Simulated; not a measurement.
Run report: Hf18N11, single-point calculation (part 2 of 2)

Continued. System: Hf18N11 (defect cell, 29 atoms in the cell). Method: DFT PBE, scalar-relativistic, plane waves, PAW, spin-polarised; cutoff 420 eV, 2×2×2 k-mesh, Gaussian smearing of 0.05 eV, collinear spins. The structure derives from a Materials Project entry.

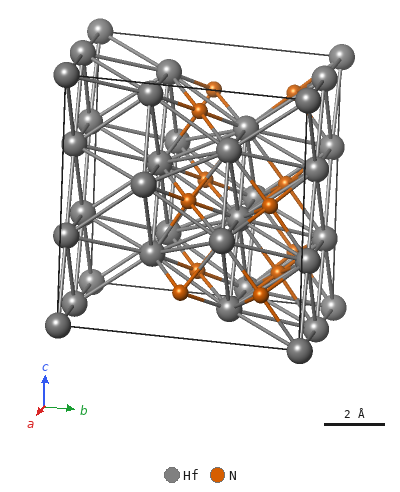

Figure 1. The input geometry (ball-and-stick view of the cell of the calculation, seen slightly off an axis). An atom can appear more than once, as a periodic image.

The program's output, continued:
```
  k-point 1 ↑: bands = ["-41.0438", "-41.0317", "-40.9761", "-40.8816", "-40.8695", "-40.8515", "-40.6464", "-40.6351", "-40.6025", "-40.5937", ... 63 levels left out ..., "5.3580", "6.0611", "6.0987", "6.1124", "6.1286", "6.1415", "6.1436", "6.1518", "6.1946", "6.2372", "9.0143", "9.0149", "9.0165", "9.0181", "9.0211", "9.0229", "9.0245", "9.0272", "9.0303", "9.0322", "9.0329", "9.0351", "9.0390", "9.0426", "9.0839", "9.0864", "9.0900", "9.0926", "9.0935",
      "9.0967", "9.1024", "9.1704", "9.1718", "9.1733", "9.1766", "9.1779", "9.1784", "9.1808", "9.1812", "9.1819", "9.1880", "9.1882", "9.1892", "9.1931", "9.1992", "9.1999", "9.2068", "9.2095", "9.2139", "9.2177", "9.2230", "9.2252", "9.4005", "9.4043", "9.4060", "9.4113", "9.4142", "9.4176", "9.4201", "9.4214", "9.4231", "9.4255", "9.4305", "9.4324", "9.4374", "9.4382", "9.4493", "9.4514", "9.4539",
      "9.4575", "9.4596", "9.4603", "9.4610", "9.4619", "9.4623", "9.4633", "9.4645", "9.4661", "9.4681", "9.4700", "9.4717", "9.4726", "9.4756", "9.4764", "9.4773", "9.4774", "9.4795", "9.4813", "9.4827", "9.4841", "9.4849", "9.4869", "9.4889", "9.4896", "9.4926", "9.4951", "9.4961", "9.4984", "9.4988", "9.5016", "9.5033", "9.5047", "9.5062", "9.5072", "9.5125", "9.5143", "9.5151", "9.5182", "9.5278",
      "9.5333", "9.5463", "9.5527", "9.5555", "9.5562", "9.5592", "9.6383", "9.6443", "9.6512", "9.6520", "9.6533", "9.6586", "9.6600", "9.6620", "9.6636", "9.6659", "9.6676", "9.6691", "9.6706", "9.6714", "9.6731", "9.6776", "9.6793", "9.6827", "9.6847", "9.6868", "9.6905", "13.9997", "14.1132", "14.1577", "14.3786", "14.4252", "14.6313", "15.1255", "15.2048", "15.3779", "15.4862", "15.5244", "15.7591", "15.7882",
      "15.8335", "15.8966", "16.0322", "16.2238", "16.2593", "16.3324", "16.4313", "16.4921", "16.5553", "16.6890", "16.7057", "16.8244", "16.8617", "16.9017", "16.9310", "16.9677", "16.9804", "17.0033", "17.2111", "17.2956", "18.1042", "18.5465", "18.7779", "19.0740", "19.4803", "19.6122", "19.6328", "19.8106", "20.0505", "20.0996", "20.1511", "20.3967", "20.5029", "20.6874", "20.7528", "20.7794", "20.8896", "20.9696", "21.1355", "21.1923",
      "21.3375", "21.5295", "21.7720", "21.9031", "22.2209", "22.2538", "22.4741", "22.6752", "22.7998", "22.9364", "23.0644"]
  k-point 2 ↑: bands = ["-41.0446", "-41.0309", "-40.9760", "-40.8803", "-40.8707", "-40.8515", "-40.6493", "-40.6321", "-40.6026", "-40.5925", ... 63 levels left out ..., "5.8354", "5.8931", "6.0760", "6.1036", "6.1139", "6.1205", "6.1389", "6.1420", "6.1561", "6.2060", "9.0134", "9.0145", "9.0155", "9.0180", "9.0203", "9.0225", "9.0231", "9.0276", "9.0301", "9.0322", "9.0330", "9.0359", "9.0391", "9.0455", "9.0836", "9.0866", "9.0899", "9.0926", "9.0937",
      "9.0965", "9.1027", "9.1695", "9.1705", "9.1726", "9.1772", "9.1786", "9.1788", "9.1798", "9.1811", "9.1837", "9.1859", "9.1875", "9.1913", "9.1939", "9.1978", "9.2008", "9.2059", "9.2100", "9.2143", "9.2180", "9.2232", "9.2272", "9.4010", "9.4044", "9.4050", "9.4107", "9.4141", "9.4171", "9.4199", "9.4209", "9.4228", "9.4259", "9.4298", "9.4334", "9.4354", "9.4388", "9.4504", "9.4523", "9.4540",
      "9.4562", "9.4586", "9.4592", "9.4614", "9.4621", "9.4623", "9.4648", "9.4655", "9.4659", "9.4675", "9.4691", "9.4716", "9.4723", "9.4736", "9.4746", "9.4760", "9.4790", "9.4790", "9.4793", "9.4819", "9.4838", "9.4854", "9.4870", "9.4886", "9.4899", "9.4907", "9.4924", "9.4964", "9.4969", "9.4974", "9.5018", "9.5036", "9.5053", "9.5076", "9.5089", "9.5124", "9.5156", "9.5188", "9.5211", "9.5275",
      "9.5335", "9.5466", "9.5534", "9.5554", "9.5567", "9.5604", "9.6384", "9.6439", "9.6506", "9.6527", "9.6535", "9.6578", "9.6593", "9.6611", "9.6647", "9.6658", "9.6677", "9.6694", "9.6705", "9.6725", "9.6747", "9.6778", "9.6790", "9.6830", "9.6835", "9.6864", "9.6921", "13.8539", "14.1480", "14.3778", "14.4243", "14.5867", "14.6605", "15.1375", "15.2080", "15.3758", "15.4169", "15.5253", "15.5412", "15.5658",
      "15.7434", "15.8077", "15.8592", "16.2460", "16.3266", "16.3660", "16.4971", "16.5474", "16.6639", "16.6960", "16.7347", "16.7654", "16.7979", "16.8695", "16.9167", "16.9958", "17.0930", "17.1571", "17.2376", "17.2982", "18.4284", "18.7755", "18.9721", "19.2107", "19.2762", "19.4255", "19.5651", "19.6368", "19.7263", "19.9718", "20.0644", "20.1190", "20.3860", "20.6130", "20.7014", "20.8461", "20.8770", "20.9982", "21.1574", "21.2038",
      "21.5361", "21.8291", "21.9583", "22.1917", "22.2664", "22.3201", "22.4069", "22.5230", "22.7686", "22.9382", "23.2351"]
  k-point 7 ↓: bands = ["-41.0422", "-41.0306", "-40.9782", "-40.8800", "-40.8669", "-40.8563", "-40.6431", "-40.6331", "-40.6054", "-40.5910", ... 63 levels left out ..., "5.6142", "5.7285", "5.8593", "6.1105", "6.1288", "6.1487", "6.1687", "6.1804", "6.2561", "6.2600", "9.0134", "9.0144", "9.0157", "9.0182", "9.0215", "9.0239", "9.0241", "9.0260", "9.0317", "9.0331", "9.0352", "9.0378", "9.0399", "9.0458", "9.0820", "9.0853", "9.0894", "9.0907", "9.0918",
      "9.0933", "9.1000", "9.1669", "9.1728", "9.1746", "9.1768", "9.1781", "9.1793", "9.1804", "9.1842", "9.1874", "9.1893", "9.1903", "9.1924", "9.1948", "9.1975", "9.2004", "9.2022", "9.2037", "9.2096", "9.2104", "9.2202", "9.2255", "9.4020", "9.4052", "9.4065", "9.4124", "9.4158", "9.4184", "9.4215", "9.4248", "9.4260", "9.4291", "9.4307", "9.4358", "9.4389", "9.4396", "9.4473", "9.4492", "9.4513",
      "9.4537", "9.4549", "9.4574", "9.4585", "9.4618", "9.4632", "9.4638", "9.4661", "9.4694", "9.4703", "9.4710", "9.4721", "9.4728", "9.4742", "9.4759", "9.4781", "9.4789", "9.4792", "9.4815", "9.4819", "9.4833", "9.4848", "9.4858", "9.4882", "9.4894", "9.4912", "9.4919", "9.4946", "9.4965", "9.4973", "9.4982", "9.5007", "9.5015", "9.5032", "9.5046", "9.5102", "9.5116", "9.5192", "9.5215", "9.5231",
      "9.5307", "9.5439", "9.5511", "9.5542", "9.5552", "9.5615", "9.6475", "9.6509", "9.6529", "9.6542", "9.6567", "9.6581", "9.6591", "9.6620", "9.6633", "9.6651", "9.6666", "9.6677", "9.6692", "9.6713", "9.6719", "9.6734", "9.6754", "9.6764", "9.6800", "9.6834", "9.6901", "14.5924", "14.6359", "14.6541", "14.7458", "14.7475", "14.8692", "15.0382", "15.1322", "15.3011", "15.3636", "15.4247", "15.5297", "15.6162",
      "15.6477", "15.7889", "15.8275", "15.8705", "16.2442", "16.2903", "16.3079", "16.4315", "16.4898", "16.5905", "16.6794", "16.7601", "16.8476", "16.8737", "16.9588", "16.9772", "17.0098", "17.0554", "17.1035", "17.1096", "18.7055", "19.0240", "19.1032", "19.2057", "19.4535", "19.6684", "19.6886", "19.7718", "19.8362", "19.9478", "20.0187", "20.1162", "20.2711", "20.6159", "20.7234", "20.7933", "20.9500", "21.0326", "21.0578", "21.1444",
      "21.4301", "21.4656", "21.5478", "21.6641", "21.9457", "22.2562", "22.4172", "22.7281", "22.7845", "22.8328", "22.9438"]
--- Löwdin populations: 29 sites ---
  site symbol       q [e]    m [muB]
     0     Hf     25.5778     0.0001
     1     Hf     25.5954     0.0001
     2     Hf     25.7191     0.0000
     3     Hf     25.7381     0.0000
     4     Hf     25.5674     0.0000
     5     Hf     25.7212     0.0000
     6     Hf     25.4078     0.0000
     7     Hf     25.3283     0.0000
     8     Hf     25.4057     0.0000
     9     Hf     25.3998     0.0000
    10     Hf     25.3244     0.0000
    11     Hf     25.3225     0.0000
    12     Hf     25.5821     0.0000
    13     Hf     25.5570     0.0000
    14     Hf     25.5482     0.0000
    15     Hf     25.5658     0.0000
    16     Hf     25.5328     0.0001
    17     Hf     25.5422     0.0000
    18      N      5.6356     0.0000
    19      N      5.6374     0.0000
    20      N      5.6387     0.0000
    21      N      5.6368     0.0000
    22      N      5.6389     0.0000
    23      N      5.6455     0.0000
    24      N      5.6560     0.0000
    25      N      5.6554     0.0000
    26      N      5.6422     0.0000
    27      N      5.6534     0.0000
    28      N      5.6488     0.0000
  spilling = 0.002821 (of n_electrons = 523.000000)
--- Band densities, each state counted as filled ---
  window                                       electrons  max residual (eV)  cut levels
  e_range: [-0.25, 0.25]             3.875000 + 3.875000             1.7e-6           0
  e_range: [-1.2, 0]               10.625000 + 10.625000             2.2e-6           0
  e_range: [0, 1.2]                  7.000000 + 7.000000             3.0e-6           0
```

This output came from the following input.

Input:
```yaml
crystal:
  lattice:
    - [-3.18806, -5.521881, 1.0e-06]
    - [0.0, 1.840627, -7.965282]
    - [7.97015, -2.760941, 0.0]
  atoms:
    - { symbol: Hf, position: [0.1680446178, -0.0037715349, 0.6678410418] }
    - { symbol: Hf, position: [0.8334207223, 0.0025655899, 0.3287034257] }
    - { symbol: Hf, position: [0.4979818637, 0.0014072193, -0.0010097765] }
    - { symbol: Hf, position: [0.6667048985, 0.0012906664, 0.6658884249] }
    - { symbol: Hf, position: [0.3310940662, 0.0014720138, 0.3311730039] }
    - { symbol: Hf, position: [0.0018557585, 0.004052879, -0.0005554448] }
    - { symbol: Hf, position: [0.3486941034, 0.6653727561, 0.7392862569] }
    - { symbol: Hf, position: [0.0189979841, 0.6703384144, 0.4068221004] }
    - { symbol: Hf, position: [0.6861855098, 0.6655742409, 0.0780837415] }
    - { symbol: Hf, position: [0.8536903769, 0.6644226815, 0.7391940445] }
    - { symbol: Hf, position: [0.5196980461, 0.6710367822, 0.4102070172] }
    - { symbol: Hf, position: [0.1854045547, 0.6700119776, 0.071636459] }
    - { symbol: Hf, position: [0.8093630795, 0.3264276004, 0.9238805789] }
    - { symbol: Hf, position: [0.4782072687, 0.3312248331, 0.589757805] }
    - { symbol: Hf, position: [0.14555166, 0.3326453528, 0.2566504119] }
    - { symbol: Hf, position: [0.3126115817, 0.3340563354, 0.9250100431] }
    - { symbol: Hf, position: [0.9792669091, 0.3341427534, 0.590869842] }
    - { symbol: Hf, position: [0.6447823321, 0.3349215158, 0.2579955877] }
    - { symbol: "N", position: [0.3407579768, 0.836865917, 0.5340696696] }
    - { symbol: "N", position: [0.0129956136, 0.8374289761, 0.2067973213] }
    - { symbol: "N", position: [0.1754306952, 0.8371465548, 0.8701311944] }
    - { symbol: "N", position: [0.8463450071, 0.8406366394, 0.5348723214] }
    - { symbol: "N", position: [0.5100499798, 0.8408993825, 0.2081795065] }
    - { symbol: "N", position: [0.5846058356, 0.5024900823, 0.8339035708] }
    - { symbol: "N", position: [0.2468161497, 0.4909570328, 0.5000929365] }
    - { symbol: "N", position: [0.9123867808, 0.4916967801, 0.1644952406] }
    - { symbol: "N", position: [0.077915601, 0.4904931272, 0.8313922191] }
    - { symbol: "N", position: [0.7479743569, 0.4905646398, 0.5015960681] }
    - { symbol: "N", position: [0.413515075, 0.492493718, 0.1654460125] }
magnetization:
  spin_polarized: true
basis:
  ecutwfc: 420
  fft_grid_basis: typed
kpoints:
  mp_grid: { grid: [2, 2, 2] }
hamiltonian:
  xc: pbe
  pseudopotentials: { kind: paw }
scf:
  occupations: { method: gaussian, width: 0.05 }
  n_extra_bands: 11
output:
  forces: true
  stress: false
  eigenvalues: true
  bader: false
  write_density: false
  volumetric_format: npy
  populations: true
  band_densities:
    - { e_range: [-0.25, 0.25] }
    - { e_range: [-1.2, 0.0] }
    - { e_range: [0.0, 1.2] }
  dos:
    e_range: [-30, 8]
    de: 0.02
    method: { smearing: { sigma: 0.03, scheme: gaussian } }
    projected: { site_lists: { Hf: [Hf], "N": ["N"] } }
checkpoint:
  read: start.run
  write: ck
  compress: false
  write_wavefunctions: false
  write_every: 100000
```

Run as:
```bash
dft run input.yaml --threads 4 --pin off --max-ram 10240MiB --backend cpu --events-out ev --progress --plain --runs-dir out
```

Results in brief:

- outcome: converged
- electrons treated: 523
- free energy: −287245.3552 eV
- Fermi energy: 21.168 eV
- gap on the k-point mesh: none (metallic)
- net moment of the cell: 0.00 μB
- integrated absolute moment: 0.00 μB
- largest force (length of the vector): 0.018 eV/Å
- hardware: 4 threads of Arm Neoverse V2, 24 GiB of memory available, shared host
- wall time: 8.1 min (CPU time 32 min)
- peak memory: 3.7 GiB

Notes:

The program warns: no lower state was ruled out. Spin–orbit coupling is left out, which matters for Hf. The k-point mesh may be coarse for a cell of this size, so the results may not be converged.
